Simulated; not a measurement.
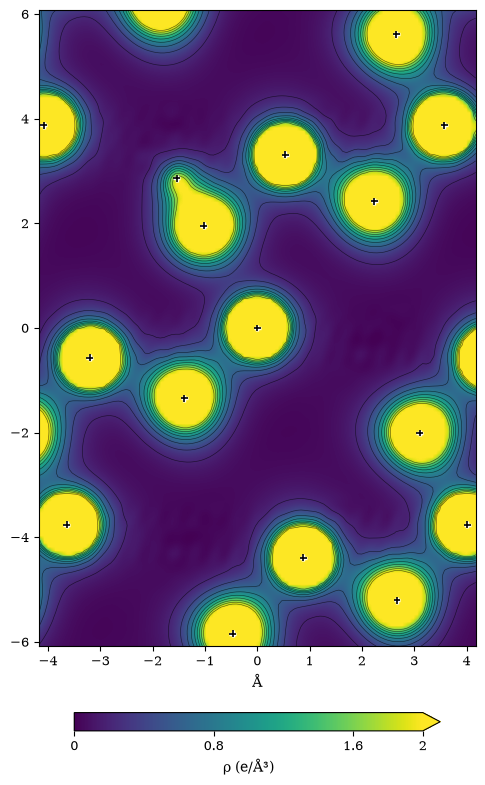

The valence electron density on a plane through atoms (crosses mark nuclei in the plane).

The calculation used DFT PBE, scalar-relativistic, plane waves, PAW.

Candidates:
A. GaN, a = 4.55 Å, b = 4.55 Å, c = 4.55 Å, α = 90.00°, β = 90.00°, γ = 90.00°. Space group F-43m; a cell that goes back to a database of computed crystals (as listed there, or changed since), not necessarily the ambient phase.
B. Ga18HN18 (cell charge +1, with a compensating background) (cell with a defect), a = 7.65 Å, b = 7.65 Å, c = 7.65 Å, α = 78.22°, β = 78.22°, γ = 78.22°. 

**Which system is this?**

Candidate B: Ga18HN18 on the (11̄0) plane of the calculation cell, which holds Ga, N and H. N–H (1.04 Å): ρ at the midpoint is about 2.6 e/Å³. Ga–N (1.92 Å): ρ is about 0.79 e/Å³ halfway.

Time and hardware: of two timed runs behind this, the shorter took 12 s of wall time and the longer 2.5 min, on 1 to 4 threads of Arm Neoverse V2 or Intel Xeon Platinum 8124M (Skylake/Cascade Lake). Shared hosts; development build.
